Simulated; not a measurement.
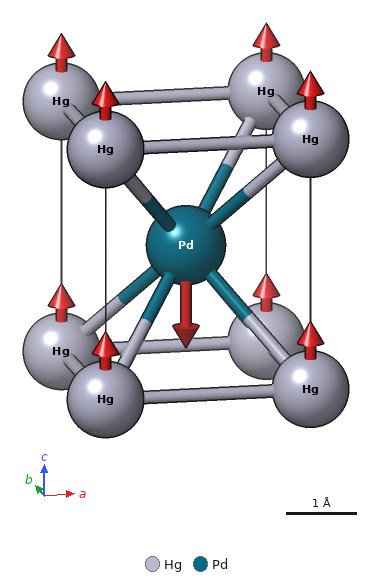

One vibrational mode of crystalline HgPd at the zone centre. The red arrows are the displacements of the atoms (eigenvector over the root of the mass), of arbitrary overall length and sign. Style: ball-and-stick. Shown: the cell of the calculation, slightly off an axis.

The calculation used DFT PBEsol, scalar-relativistic, plane waves, PAW. Settings: plane-wave cutoff 420 eV; k-point mesh 14 × 14 × 12; occupations fermi dirac; smearing width 0.15 eV; no spin polarisation.

The frequencies depend somewhat on the k-mesh and the smearing.

Q: Give the symmetry, activity and frequency of this mode.

A: This is the A₂u mode at 167 cm⁻¹, the highest optical level, infrared-active by symmetry. The Pd sublattice moves against the Hg sublattice, along c; the kinetic energy is shared as Pd 65 %, Hg 35 %. In this calculation the crystal has no gap, so free carriers would screen its infrared response.

Timing: a run of the PBEsol phonon calculation behind this took 2.7 min (wall time) on one thread of Arm Neoverse V1, with a peak memory of 1.1 GiB. The host was shared with other jobs. The program was a development build.
